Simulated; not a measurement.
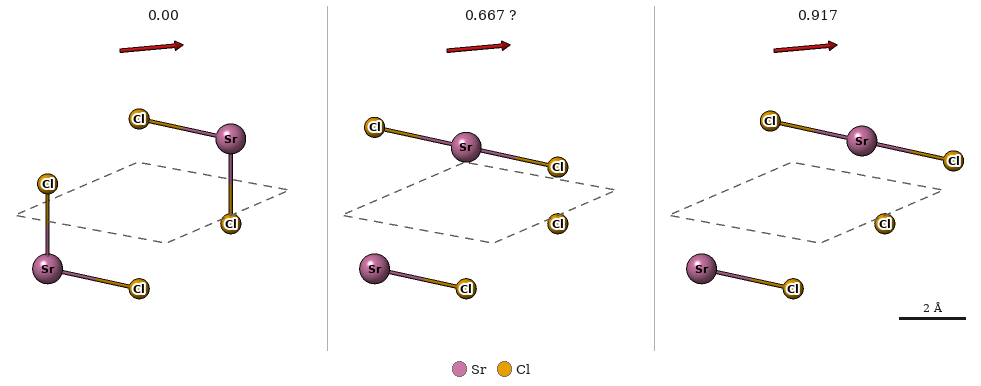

A crystal of SrCl2 (Fm-3m): the crystal above a cut along the (1 1 1) plane of the conventional cell (between a plane of Cl below and one of Cl above, 2.01 Å apart) is slid rigidly by fractions of an in-plane lattice vector 8.54 Å long (a generalised stacking fault). One cut stands in each cell, which starts 12.1 Å high; nothing is relaxed, and the dashed outline marks the cut, the arrow on top the direction of slip. A ball-and-stick model of the layers on both sides of the cut, seen obliquely from above.

Theory: DFT PBE, scalar-relativistic, plane waves, PAW. Set-up: plane-wave cutoff 420 eV; k-point mesh 5 × 5 × 2; occupations gaussian; smearing width 0.05 eV; no spin polarisation. Energies (free energies at the smearing named) are counted from the cell as listed in its source, which wasn't relaxed.

| slip (fraction of the lattice vector) | γ (mJ/m²) |
| --- | --- |
| 0.0000 | 0 |
| 0.0833 | 134 |
| 0.1667 | 394 |
| 0.2500 | 559 |
| 0.3333 | 573 |
| 0.4167 | 694 |
| 0.5000 | 1461 |
| 0.5833 | 3166 |
| 0.6667 | ? |
| 0.7500 | 3122 |
| 0.8333 | 1226 |
| 0.9167 | 227 |

### Fill in the missing row.

A straight line between the two neighbours gives 3144 mJ/m². A cubic through the four nearest rows (0.5000, 0.5833, 0.7500, 0.8333) gives, with Lagrange weights, (−0.1667)(1461) + (0.6664)(3166) + (0.6672)(3122) + (−0.1669)(1226) = 3745 mJ/m². The calculation gives 4275 mJ/m², so the cubic is 530 mJ/m² too low and the straight line 1131 mJ/m² too low, as the curve bends downwards here. The cubic misses by much of the step between rows, so the curve changes faster here than four points can follow.

The whole profile:

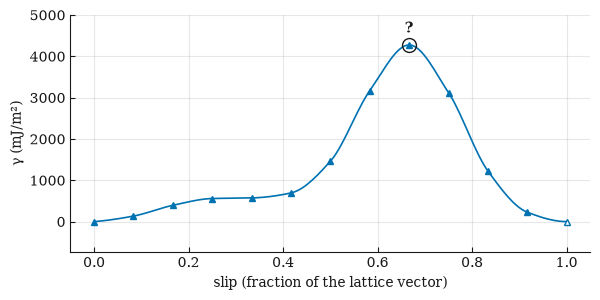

Cost: 12 of the runs behind this (PBE single point; inputs of 9 atoms) took 11 to 18 s of wall time each (median 14 s), on 2 threads (processor not recorded). Launch command: `dft run input.yaml --threads 2 --pin off --max-ram 2560MiB --backend cpu --events-out ev --progress --plain --runs-dir out`. The program was a development build.
